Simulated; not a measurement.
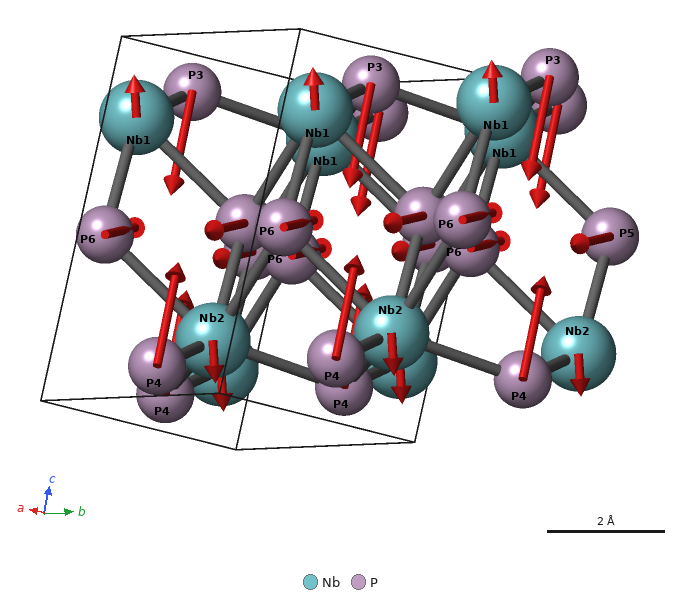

A relaxation of a crystal of NbP$_{2}$ (set up in C2/m). The starting structure is drawn; red arrows show the displacements (the part carried along by the change of the cell is left out), magnified 100 times.

Style: ball-and-stick. Shown: the conventional cell (2 times the calculation's cell), repeated 1 × 2 × 1 with one cell outlined, from a free direction. Lengths and directions refer to the drawn axes.

All numbers below come from an electronic-structure code, DFT PBEsol, scalar-relativistic, plane waves, PAW. Settings: plane-wave cutoff 420 eV; k-point mesh 12 × 12 × 6; occupations gaussian; smearing width 0.1 eV; no spin polarisation; cell and atoms relaxed; force threshold 0.005 eV/Å; at most 80 steps.

Describe the change and its energy.

The largest moves relative to the cell, 0.021 Å, are those of P3 and P4. P3 goes along −c. Largest moves by element: P 0.021 Å, Nb 0.007 Å. Cell: a 8.888 → 8.818 Å (−0.8 %), b 3.304 → 3.240 Å (−1.9 %), c 7.578 → 7.495 Å (−1.1 %), β 119.1° → 118.9°. Volume −3.6 %. Near-neighbour distances that change, for instance: Nb1–Nb1 3.304 → 3.240 Å, Nb1–P3 2.626 → 2.588 Å, Nb1–Nb2 2.992 → 2.955 Å, Nb1–P5 2.587 → 2.557 Å. The space group stays C2/m (No. 12). After 5 accepted moves (7 points after the start) the energy has fallen by 12.0 meV per atom. The largest force component goes from 0.32 to 0.001 eV/Å. Pressure: −5.49 GPa at the start and −0.01 GPa at the end. The line search rejected the trial step at point 1 of the run, counted from 0. The SCF was repeated once at an unchanged geometry on a basis and grid sized afresh for the cell, which shifted the energy by 0.1 meV per atom at most. Cost: 5.8 min on 1 thread of Arm Neoverse V2, on a shared host, peak memory 0.76 GiB.
